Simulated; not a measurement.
System: CsCl.

Input file:

```
crystal:
  lattice:
    - [4.06534454713, 0.0, 0.0]
    - [0.0, 4.06534454713, 0.0]
    - [0.0, 0.0, 4.06534454713]
  atoms:
    - { symbol: Cs, position: [0.0, 0.0, 0.0] }
    - { symbol: Cl, position: [0.5, 0.5, 0.5] }
kpoints:
  mp_grid: { grid: [6, 6, 6] }
scf:
  occupations: { method: fixed }
hamiltonian:
  xc: pbesol
  pseudopotentials: { kind: paw }
relax:
  f_tol: 0.002
  max_steps: 80
  cell: { p_target: 2 }
output:
  forces: true
  stress: true
  write_density: true
  write_potential: true
  elf: true
  volumetric_format: npy
```

Launched as:

```sh
dft run input.yaml --threads 1 --pin off --max-ram 3072MiB --backend cpu --events-out ev --progress --plain --runs-dir out
```

Below, planes, directions and counts refer to the conventional cell (a = 3.95 Å, b = 3.95 Å, c = 3.95 Å, α = 90.00°, β = 90.00°, γ = 90.00°).

The fields are those of the run's last geometry, not of the input's.

Space group Pm-3m; computed pressure about 2 GPa in this cell.

The calculation used DFT, PBEsol, PAW with the program's default frozen-core files, scalar-relativistic; relaxation of cell and atoms.

> Predict the valence pseudo-density and electron localisation function between the atoms.

Cs–Cl (3.42 Å): the density is about 0.09 e/Å³ at the midpoint; the ELF is about 0.05 at the midpoint: a largely ionic contact.

> Metal or insulator at this level of theory?

It is gapped, with a Kohn–Sham gap of 5.1 eV on the k-point mesh, an upper bound to the gap of this method.

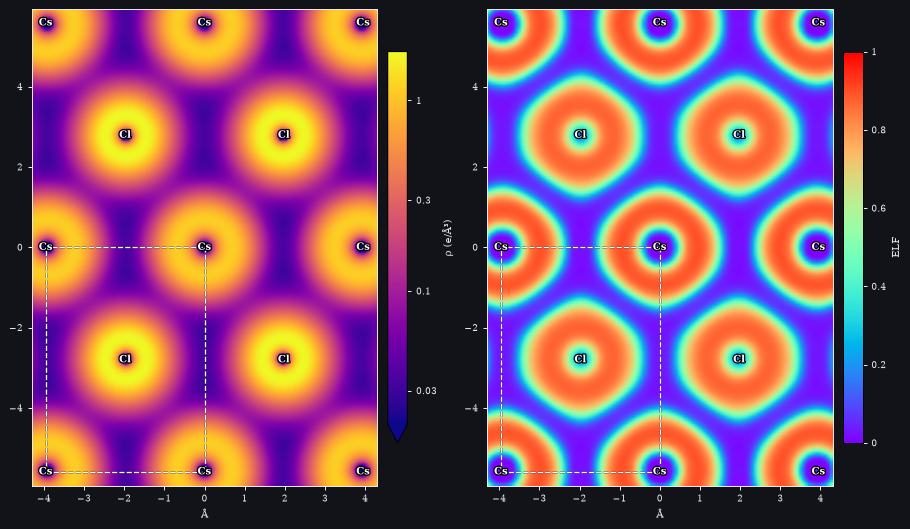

Computed valence pseudo-density and electron localisation function on the (110) plane of the conventional cell, in this order. 

The density is the valence pseudo-density of a PAW calculation; it isn't the true density close to the nuclei.

Cost: the PBEsol relaxation behind this (2 atoms in its input) took 6.6 s on one thread of Arm Neoverse V1, with a peak memory of 0.29 GiB. The host was shared, so the time is rough. The program was a development build.
